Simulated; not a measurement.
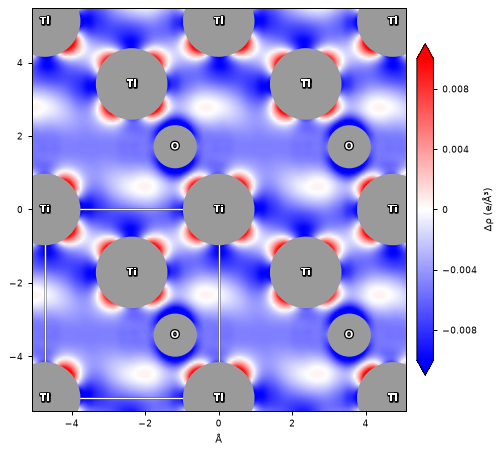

Ti6O: difference of two self-consistent densities at the same geometry, ρ(PBE) − ρ(PBE+U), on the (11̄0) plane of the conventional cell. Grey discs cover the cores, where the PAW densities can't be compared. Cores are masked to 1.0 Å (Ti) and 0.6 Å (O).

Space group P-31m; not relaxed (largest force 0.6 eV/Å).

Both runs: unnamed code, scalar-relativistic, plane waves and PAW, same cutoff, k-points and PAW files (made with PBE). Effective U: 4.0 eV on Ti d.

> How does the change of level move the electrons?

Against PBE+U, and outside the masked cores, the largest gain lies at the edge of the masked core of Ti, and the largest loss lies at the edge of the masked core of O.
- Bader charges are Ti +0.25 and O −1.53 e with PBE+U and Ti +0.25 and O −1.47 e with PBE.
- At this volume the pressure is 5 GPa with PBE+U and 0 GPa with PBE.

Run times: 65 s (PBE) and 99 s (base cell), on 2 threads of Arm Neoverse N1, on a shared host.
